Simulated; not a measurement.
# A series of single points on GaSb₃

System: GaSb₃ (4 atoms in the cell).
Method: DFT PBEsol+D3(BJ), scalar-relativistic, plane waves, PAW, PAW set soft_1, no spin polarisation.

The 5 runs differ only in the geometry, by a strain of the cell at fixed fractional positions. Against run 3, the strain is εxx = η and εyy = η. The structure derives from a Materials Project entry.

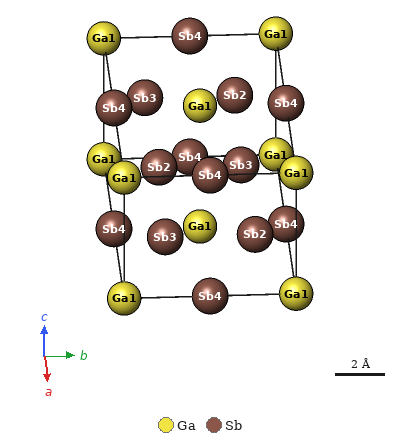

Figure 1. The structure of run 3 (spheres-only view of the cell 2 times as large as that of the calculation, set on its symmetry axes, seen at an oblique angle; atoms are numbered from 1 in the order of the input).

**Input of run 3**
```yaml
crystal:
  lattice:
    - [0.0, 3.6334637421, 3.5857729617]
    - [3.6334637421, 0.0, 3.5857729617]
    - [3.6334637421, 3.6334637421, 0.0]
  atoms:
    - { symbol: Ga, position: [0.0, 0.0, 0.0] }
    - { symbol: Sb, position: [0.2614340758, 0.2385659242, 0.2385659242] }
    - { symbol: Sb, position: [0.7385659242, 0.7614340758, 0.7614340758] }
    - { symbol: Sb, position: [0.5, 0.5, 0.5] }
basis:
  ecutwfc: 420
kpoints:
  mp_grid: { grid: [10, 10, 10] }
hamiltonian:
  xc: pbesol
  pseudopotentials: { kind: paw, paw: { folder: soft_1 } }
  dispersion: d3bj
scf:
  occupations: { method: gaussian, width: 0.15 }
output:
  forces: true
  stress: true
  eigenvalues: true
```

Command:
```bash
dft run input.yaml --threads 2 --pin off --max-ram 4096MiB --backend cpu --events-out ev --progress --plain --runs-dir out
```

Run 4 differs from it as follows:
```diff
-    - [0.0, 3.6334637421, 3.5857729617]
-    - [3.6334637421, 0.0, 3.5857729617]
-    - [3.6334637421, 3.6334637421, 0.0]
+    - [0.0, 3.6815130998, 3.5857729617]
+    - [3.6815130998, 0.0, 3.5857729617]
+    - [3.6815130998, 3.6815130998, 0.0]
```

**Results, with one run withheld**

| run | strain parameter η (%) | free energy per atom, from the lowest run given (meV) | pressure (GPa) |
| --- | --- | --- | --- |
| 1 | −2.6251 | 5.71 | 2.44 |
| 2 | −1.3125 | 0.00 | 0.29 |
| 3 | 0.0000 | 2.82 | −1.53 |
| 4 | 1.3224 | ? | ? |
| 5 | 2.6350 | 28.83 | −4.44 |

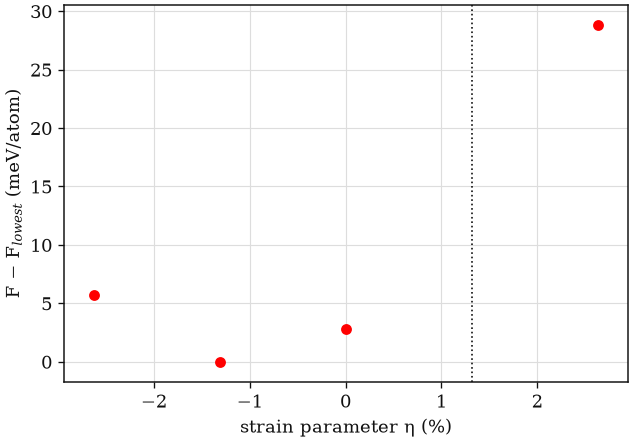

Figure 2. Free energy per atom of the runs given; the dotted line marks run 4.

Estimate the energy of run 4 from the others.

A quadratic polynomial in the coordinate, fitted to the 4 runs given, misses them by at most 0.39 meV per atom. With x = η + 0.3257, it reads F = 1.3153 + 3.0298 x + 2.1211 x² (meV per atom). At run 4 it gives 12.07 meV per atom, and the run itself gives 12.85. The fit has its minimum at η = −1.0399 %.

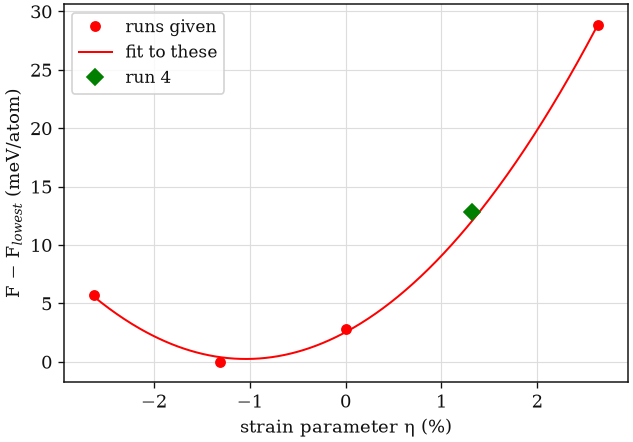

Figure 3. The fit and the withheld run.

**Output, shortened to warnings, some set-up lines, iterations and results (run 4)**
```
Warning: [file] the record states the generating functional pbe (its physics header spells it `PBE`), which answers neither for hamiltonian.xc's functional nor for the pbesol family's — results may be inconsistent (PPs are generated against a specific XC)
Warning: [file] the record states the generating functional pbe (its physics header spells it `PBE`), which answers neither for hamiltonian.xc's functional nor for the pbesol family's — results may be inconsistent (PPs are generated against a specific XC)
Basis set: ecut = 420 eV, 1891 PW (Γ), exchange–correlation on 72×72×72 points (8 copies of the dense FFT grid, shifted against one another)
Symmetry: 4 space group operations
k-points: 282 of 1000
Initial density: superposition of atomic densities (chi_scale 0.1, normalization cell, long waves kept (reshape's long-wave potential 0.00 eV rms))
[...]
SCF iter   1: F=—  HF=-22969.114454 eV  |F-HF|=—  |Δ(HF+E_count)|=         —  Δρ=1.90e-2  dr2=5.96e-1  ethr=3.10e-3  ⟨swp⟩=8.0  Hψ=42461  notcnv=0
SCF iter   2: F=—  HF=-22968.983842 eV  |F-HF|=—  |Δ(HF+E_count)|=   1.31e-1  Δρ=1.08e-2  dr2=2.25e-1  ethr=1.03e-3  ⟨swp⟩=2.0  Hψ=13049  notcnv=0  defer=197
SCF iter   3: F=—  HF=-22968.912375 eV  |F-HF|=—  |Δ(HF+E_count)|=   7.15e-2  Δρ=3.58e-3  dr2=1.54e-2  ethr=3.87e-4  ⟨swp⟩=2.0  Hψ=14929  notcnv=0  defer=198
SCF iter   4: F=—  HF=-22968.900016 eV  |F-HF|=—  |Δ(HF+E_count)|=   1.24e-2  Δρ=1.08e-3  dr2=7.35e-4  ethr=2.65e-5  ⟨swp⟩=2.0  Hψ=13535  notcnv=0  defer=199
SCF iter   5: F=—  HF=-22968.900236 eV  |F-HF|=—  |Δ(HF+E_count)|=   2.20e-4  Δρ=2.81e-4  dr2=4.74e-5  ethr=1.27e-6  ⟨swp⟩=3.0  Hψ=18846  notcnv=0  defer=206
SCF iter   6: F=—  HF=-22968.900216 eV  |F-HF|=—  |Δ(HF+E_count)|=   1.98e-5  Δρ=5.50e-5  dr2=2.15e-6  ethr=8.17e-8  ⟨swp⟩=3.0  Hψ=18595  notcnv=0  defer=314
SCF iter   7: F=—  HF=-22968.900217 eV  |F-HF|=—  |Δ(HF+E_count)|=   1.31e-6  Δρ=1.98e-5  dr2=3.70e-7  ethr=3.71e-9  ⟨swp⟩=2.0  Hψ=17756  notcnv=0  defer=314
SCF iter   8: F=-22968.900217 eV  HF=-22968.900217 eV  |F-HF|=9.03e-9  |Δ(HF+E_count)|=   2.86e-8  Δρ=4.02e-6  dr2=1.82e-8  ethr=1.72e-10  ⟨swp⟩=10.2  Hψ=49692  notcnv=0
SCF 1 converged in 8 iterations: F = -22968.900217 eV  dr2 = 1.82e-8
SCF converged after 8 iterations
Free energy (F): -22968.900217 eV
Harris-Foulkes:  -22968.900217 eV  (|F-HF|=9.03e-9)
Internal energy: -22968.878519 eV  (E = F + TS)
E sigma→0 (E₀):  -22968.889368 eV
Entropy (-TS):   -0.021698 eV (-5.424 meV/atom)
Fermi energy:    11.721604 eV
--- Per-component energies (eV) ---
  E_band       = -435.997696
  E_kinetic    = 600.266058
  E_local      = -5467.582977  (includes V_loc(G=0)·N_el)
  E_nonlocal   = 1074.585089
  E_hartree    = 2573.077250
  E_xc         = -360.250003
  E_vxc        = -331.623986  (∫ρ·V_xc dr)
  E_paw        = -15343.573577  (= ΣΔE_a)
  E_vpaw       = -1457.800724  (= ΣTr[D̂ρ^β])
  E_aug_tail   = 0.000198  (compensation charges beyond the density's cutoff)
  E_ewald      = -6045.391689
  E_disp       = -1.867412  (pairwise vdW)
  E_core_change = 1.858544  (= ΣΔE_core)
  E_smearing   = -0.021698  (= −TS)
  E_closure    = -0.000000  (closes the sum)
  Σ components = -22968.900217   (vs F -22968.900217, Δ=0.00e0)
--- Forces (eV/Å), atoms counted from 1 ---
  atom   1  Ga     0.00000000     0.00000000     0.00000000
  atom   2  Sb     0.23697321     0.00000000     0.00000000
  atom   3  Sb    -0.23697321     0.00000000     0.00000000
  atom   4  Sb     0.00000000     0.00000000     0.00000000
  max |Σ_I F_I| component: 2.78e-17 eV/Å
--- Stress (GPa, compression-positive) ---
       -3.290304       0.000000       0.000000
        0.000000      -3.391862      -0.642609
        0.000000      -0.642609      -2.626431
  P = ⅓ Tr σ = -3.1029 GPa (-31.029 kbar)
```

The program warns: the PAW datasets were made with another functional.

Run times: 5 timed runs behind this (PBEsol+D3(BJ) single point; inputs of 4 atoms) took 29 to 52 s of wall time each (median 50 s), on 2 threads of Arm Neoverse N1. The hosts were shared, so the times are rough. The program was a development build.
